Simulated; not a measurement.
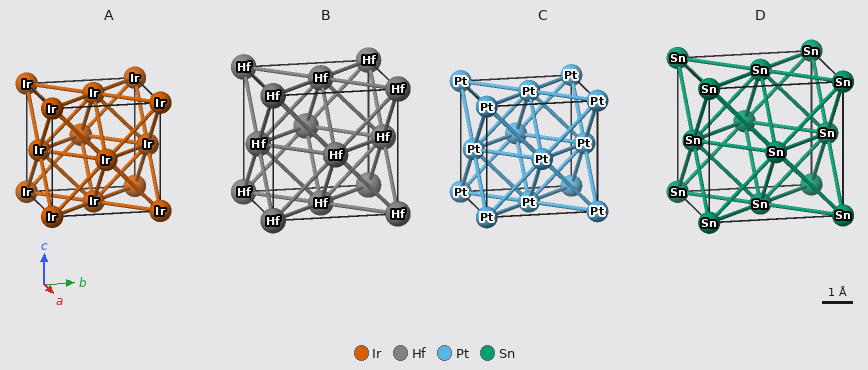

One structure type (space group Fm-3m for the parent) with different elements on its sites, each relaxed in cell and atoms to zero pressure (within 0.1 GPa). Style: ball-and-stick. Shown: the conventional cell (4 times the calculation's cell), slightly off an axis. Lengths and directions refer to the drawn axes.

Computed with an electronic-structure code, DFT PBEsol, scalar-relativistic, plane waves, PAW. Settings: plane-wave cutoff 420 eV; occupations gaussian; smearing width 0.1 eV; no spin polarisation. The k-mesh is chosen for each cell (18×18×18, 16×16×16).

Give the formulas, and rank the crystals by volume per atom, smallest first.

Answer. A = Ir (14.0 Å³), C = Pt (15.0 Å³), B = Hf (21.6 Å³), D = Sn (26.5 Å³).

Time and hardware: 4 of the runs behind this (PBEsol cell relaxation) took 5.9 to 18 s of wall time each, on one thread of Arm Neoverse V1. The hosts were shared, and the program was a development build.
